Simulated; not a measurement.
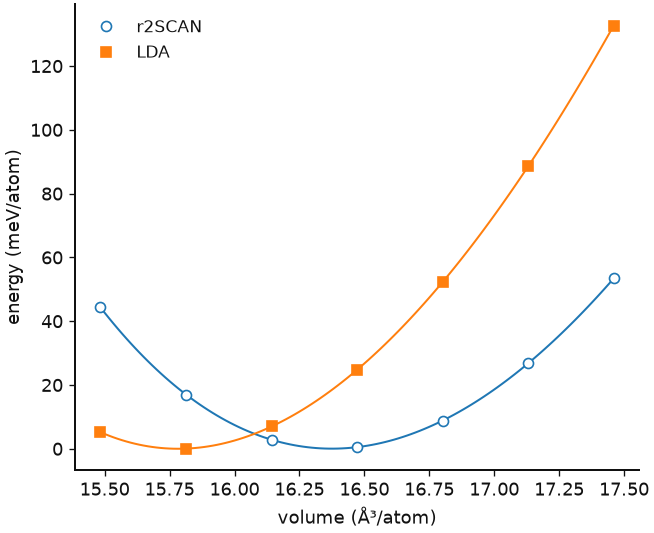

The figure shows the energy against volume, with one curve for each functional, for TaMoW (space group Fmm2).

How it was computed, with an electronic-structure code: plane-wave DFT, no spin polarisation; energies at scaled volumes of the given cell, shape and fractions fixed, counted from the fit's minimum, third-order Birch-Murnaghan fit. All runs: no spin polarisation.

- k mesh: 10×10×10
- occupations: Fermi–Dirac
- smearing width: 0.05 eV
- potentials: built-in PAW

Settings that differ: r2SCAN: density cutoff 2000 eV, wave cutoff 500 eV; LDA: density cutoff 1680 eV, wave cutoff 420 eV.

Question: Order the curves by fitted equilibrium volume, smallest first.

Answer: LDA 15.783, r2SCAN 16.375 Å³/atom.

Question: Order the curves by fitted bulk modulus, smallest first.

Answer: r2SCAN 265.7, LDA 284.0 GPa.

Note: the atomic fractions, and in a volume scan the shape, are frozen while scaling, which makes layered, chain and framework solids too stiff.

Timing: 16 timed runs behind this (inputs of 3 atoms) took 14 s to 5 min of wall time each (median 35 s), on 2 threads of Arm Neoverse N1. The hosts were shared, so the times are rough. The program was a development build.
